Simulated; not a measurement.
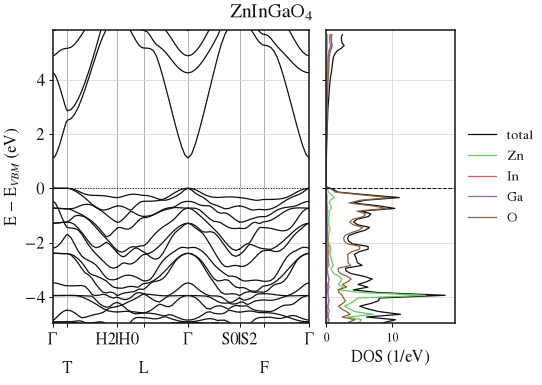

Band structure and density of states. Energies are counted from the top of the valence band. The partial curves are projected on Löwdin-orthogonalised atomic shells.

Which Bravais lattice do the labels of the path belong to?

A rhombohedral lattice: the path Γ–T–H2|H0–L–Γ–S0|S2–F–Γ runs through the special points of its Brillouin zone.

System: ZnInGaO4, space group R3m, 7 atoms in the cell; a = 8.92 Å, b = 8.92 Å, c = 8.92 Å, α = 21.69°, β = 21.69°, γ = 21.69°.

Level of theory: DFT PBE, scalar-relativistic, plane waves, PAW, no spin polarisation, 12×12×12 k mesh.

Read off the fundamental gap and say whether it is direct.

A semiconductor. The gap along this path is 1.11 eV and direct: both edges lie at Γ.

Time and hardware: the PBE single point behind this (7 atoms in its input) took 4.3 min on 2 threads of Intel Xeon at 2.7 GHz, with a peak memory of 1.5 GiB. The host was shared, and the program was a development build.
